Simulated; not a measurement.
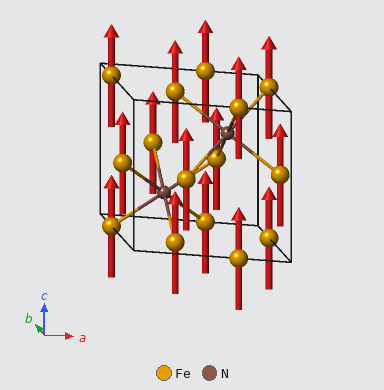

The image is a ball-and-stick drawing of a crystal, viewed slightly off an axis. The frame is the simulation cell; atoms at its boundary are shown with their periodic copies. Arrows are the site magnetic moments above 0.25 μB (those induced on non-metal atoms are left out); longer means larger, and red and blue are up and down (without spin-orbit coupling the axis itself is arbitrary).

This is the state reached for Fe₃N. Setup: DFT PBEsol, scalar-relativistic, plane waves, PAW; 420 eV cutoff, the zone sampled with 12×12×8 points, Gaussian smearing of 0.1 eV, collinear spins.

What is the magnetic arrangement?

Answer. Ferromagnetic (within this cell). Site moments: 6 Fe +2.0 μB. The net spin moment of the whole cell is 12.6 μB, including what lies between the atoms and on sites without an arrow.

Its origin is a structure as deposited in the Crystallography Open Database. Earlier steps of the study, as a rule a relaxation of our own, may have changed the cell and positions, so they can lie some per cent off the listed ones. It went into a calculation with the program.

At this level of theory the run's own cell isn't at rest (stretched, at -18 GPa), so its distances can differ from those at equilibrium, the more so the softer the solid, and its magnetic state may change on relaxation.

Run time: the PBEsol single point behind this (8 atoms in its input) took 90 s (wall time) on 2 threads of Arm Neoverse V2, with a peak memory of 0.96 GiB. Command: `dft run input.yaml --threads 2 --pin off --max-ram 5120MiB --backend cpu --events-out ev --progress --plain --runs-dir out`. The host was shared, and the program was a development build.
